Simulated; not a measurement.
System: BaTiO3, space group P4mm, 5 atoms in the cell, relaxed with r2SCAN; unstrained, a = 3.972 Å, c = 4.113 Å (tetragonal axes). All lengths are scaled by the strain listed, and the atoms are relaxed again with r2SCAN. Points keep the names and reduced coordinates of the unstrained primitive cell. PBE, built-in PAW set, no spin polarisation, no spin-orbit coupling, 6×6×6 k mesh, 420 eV cutoff, Fermi-Dirac smearing of 0.02 eV.

At 0 % the lowest conduction levels at the points plotted lie 1.87 eV (Γ), 1.98 eV (Z), 2.45 eV (X) and 3.60 eV (R) above the valence top at A.

**How does each level move from −4 % to +4 %?**

Γ falls by 0.31 eV, Z falls by 0.35 eV, X rises by 0.28 eV and R falls by 0.80 eV. Straight lines through the points have slopes of −38 at Γ, −44 at Z, +35 at X and −99 at R (meV for each 1 % of strain). The points bend away from straight lines by up to 0.04 eV, so these are means over the range.

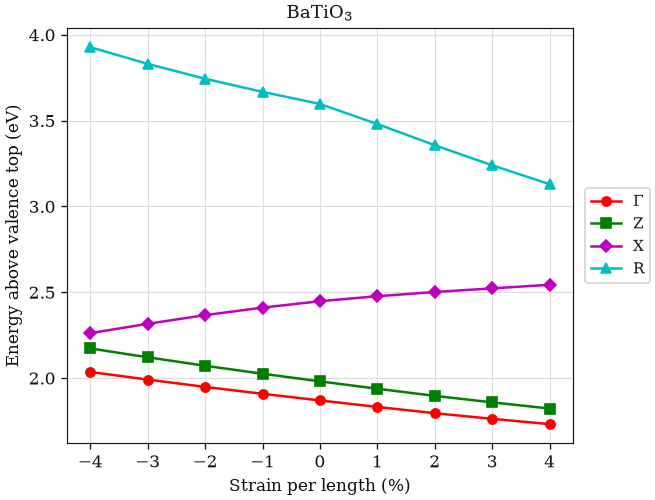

Lowest conduction level at each named k point, counted from the valence-band top at A. The names follow the standardised cell of this lattice; in reduced coordinates of the cell that was run, Z is (0, 0, 0.5), X is (0, 0.5, 0), R is (0, 0.5, 0.5) and A is (0.5, 0.5, 0.5).

```csv
strain,Γ (eV),Z (eV),X (eV),R (eV)
−4 %,2.04,2.17,2.26,3.93
−3 %,1.99,2.12,2.32,3.83
−2 %,1.95,2.07,2.37,3.74
−1 %,1.91,2.03,2.41,3.67
0 %,1.87,1.98,2.45,3.60
+1 %,1.83,1.94,2.48,3.48
+2 %,1.80,1.90,2.50,3.36
+3 %,1.76,1.86,2.52,3.24
+4 %,1.73,1.82,2.54,3.13
```

LDA, GGA and most meta-GGA functionals understate gaps. The cell comes from a database of computed structures, and whether it is the stable form of this composition wasn't checked.

Cost: 9 timed runs behind this (PBE single point; inputs of 5 atoms) took 3 to 4.6 s of wall time each (median 3.5 s), on 2 threads of AMD EPYC 7R13 (Zen 3). Launch command: `dft run input.yaml --threads 2 --pin off --max-ram 20275MiB --backend cpu --events-out ev --progress --plain --runs-dir out`. The hosts were shared with other jobs. The program was a development build.
